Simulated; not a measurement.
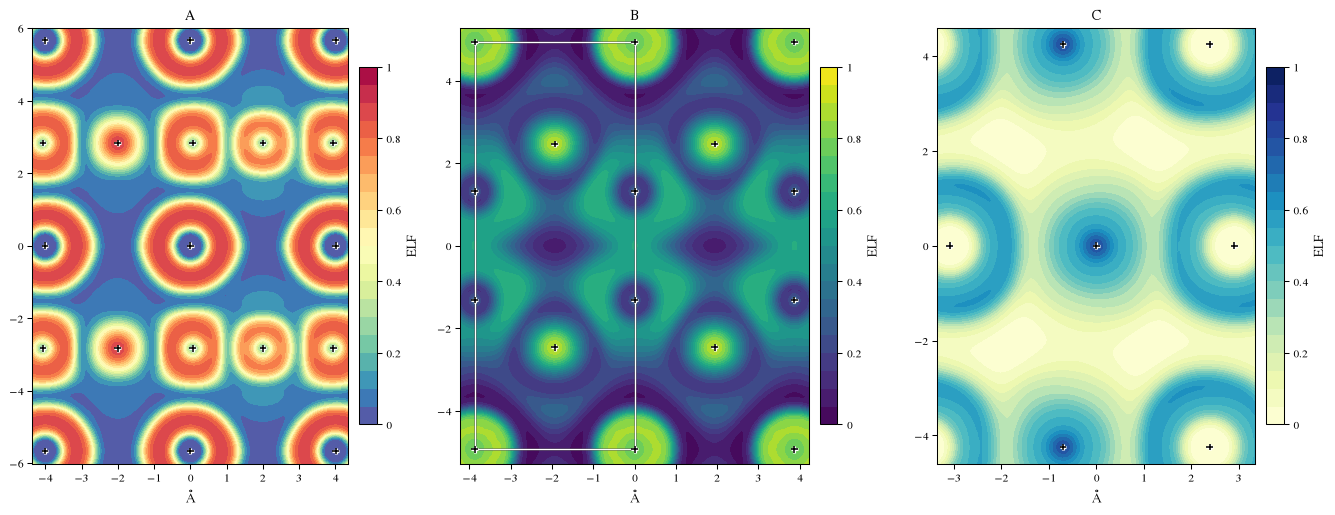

The electron localisation function of 3 systems, each on a plane through atoms (crosses mark nuclei in the plane).

Method: DFT PBEsol, scalar-relativistic, plane waves, PAW.

System 1: Ba$_{2}$FeMoO$_{6}$, the (101) plane of the conventional cell. Space group Fm-3m; spin-polarised.

```
CELL_PARAMETERS angstrom
8.01184 0.00000 0.00000
0.00000 8.01184 0.00000
0.00000 0.00000 8.01184
ATOMIC_POSITIONS crystal
Ba 0.25000 0.25000 0.25000
Ba 0.75000 0.75000 0.25000
Ba 0.75000 0.25000 0.75000
Ba 0.25000 0.75000 0.75000
Ba 0.75000 0.25000 0.25000
Ba 0.25000 0.75000 0.25000
Ba 0.25000 0.25000 0.75000
Ba 0.75000 0.75000 0.75000
Fe 0.50000 0.00000 0.00000
Fe 0.00000 0.50000 0.00000
Fe 0.00000 0.00000 0.50000
Fe 0.50000 0.50000 0.50000
Mo 0.00000 0.00000 0.00000
Mo 0.50000 0.50000 0.00000
Mo 0.50000 0.00000 0.50000
Mo 0.00000 0.50000 0.50000
O 0.24244 0.00000 0.00000
O 0.74244 0.50000 0.00000
O 0.74244 0.00000 0.50000
O 0.24244 0.50000 0.50000
O 0.00000 0.24244 0.00000
O 0.50000 0.74244 0.00000
O 0.50000 0.24244 0.50000
O 0.00000 0.74244 0.50000
O 0.75756 0.00000 0.00000
O 0.25756 0.50000 0.00000
O 0.25756 0.00000 0.50000
O 0.75756 0.50000 0.50000
O 0.50000 0.25756 0.00000
O 0.00000 0.75756 0.00000
O 0.00000 0.25756 0.50000
O 0.50000 0.75756 0.50000
O 0.00000 0.00000 0.24244
O 0.50000 0.50000 0.24244
O 0.50000 0.00000 0.74244
O 0.00000 0.50000 0.74244
O 0.50000 0.00000 0.25756
O 0.00000 0.50000 0.25756
O 0.00000 0.00000 0.75756
O 0.50000 0.50000 0.75756
```

System 2: CaFe$_{2}$As$_{2}$, the (010) plane of the conventional cell. Space group I4/mmm; a structure from a database of computed crystals, not necessarily the ambient phase; changed on purpose from its base cell (volume × 0.94, shape and atoms relaxed); computed pressure about 7 GPa in this cell; computed without spin polarisation.

```cif
data_structure
_symmetry_space_group_name_H-M 'P 1'
_symmetry_Int_Tables_number 1
_cell_length_a 3.8731
_cell_length_b 3.8731
_cell_length_c 9.8655
_cell_angle_alpha 90.000
_cell_angle_beta 90.000
_cell_angle_gamma 90.000
_cell_volume 147.99
loop_
_atom_site_label
_atom_site_type_symbol
_atom_site_fract_x
_atom_site_fract_y
_atom_site_fract_z
_atom_site_occupancy
Ca1 Ca 0.50000 0.50000 0.00000 1
Ca2 Ca 0.00000 0.00000 0.50000 1
Fe1 Fe 0.00000 0.50000 0.25000 1
Fe2 Fe 0.50000 0.00000 0.75000 1
Fe3 Fe 0.50000 0.00000 0.25000 1
Fe4 Fe 0.00000 0.50000 0.75000 1
As1 As 0.50000 0.50000 0.36669 1
As2 As 0.00000 0.00000 0.86669 1
As3 As 0.00000 0.00000 0.13331 1
As4 As 0.50000 0.50000 0.63331 1
```

System 3: HgTe, the (101) plane of the conventional cell. Space group Cmcm; a cell that goes back to a database of computed crystals (as listed there, or changed since), not necessarily the ambient phase.

```cif
data_structure
_symmetry_space_group_name_H-M 'P 1'
_symmetry_Int_Tables_number 1
_cell_length_a 5.9991
_cell_length_b 6.0003
_cell_length_c 6.0087
_cell_angle_alpha 90.000
_cell_angle_beta 90.000
_cell_angle_gamma 90.000
_cell_volume 216.29
loop_
_atom_site_label
_atom_site_type_symbol
_atom_site_fract_x
_atom_site_fract_y
_atom_site_fract_z
_atom_site_occupancy
Hg1 Hg 0.00000 0.80851 0.75000 1
Hg2 Hg 0.50000 0.30851 0.75000 1
Hg3 Hg 0.00000 0.19149 0.25000 1
Hg4 Hg 0.50000 0.69149 0.25000 1
Te1 Te 0.00000 0.29331 0.75000 1
Te2 Te 0.50000 0.79331 0.75000 1
Te3 Te 0.00000 0.70669 0.25000 1
Te4 Te 0.50000 0.20669 0.25000 1
```

Q: Which map belongs to which system?

A: Panel A is system 1, Ba$_{2}$FeMoO$_{6}$: the plane holds Ba, Fe, Mo and O. Mo–O (1.94 Å): the ELF peaks at about 0.80 in the valence shell of O, 0.6 Å from its nucleus, and drops to about 0.25 between the two atoms (no localised pair shows between them). Panel B is system 2, CaFe$_{2}$As$_{2}$: the plane holds Ca, Fe and As. Fe–As (2.25 Å): the ELF is about 0.40 at the midpoint. Panel C is system 3, HgTe: the plane holds Hg and Te. Hg–Te (2.91 Å): the ELF is about 0.40 at the midpoint and 0.25 at its lowest between the atoms (no localised pair shows between them).

Wall time of the runs: PBEsol single point (4 atoms), 15 s on 2 threads of Intel Xeon 6975P-C (Granite Rapids); PBEsol fixed-volume relaxation (5 atoms), 25 s on 2 threads of Intel Xeon 6975P-C (Granite Rapids); PBEsol cell relaxation (10 atoms), 2.5 min on 2 threads of Intel Xeon Platinum 8259CL (Skylake/Cascade Lake). Launch command: `dft run input.yaml --threads 2 --pin off --max-ram 5120MiB --backend cpu --events-out ev --progress --plain --runs-dir out`. This isn't a like-for-like benchmark. The hosts were shared with other jobs. The program was a development build.
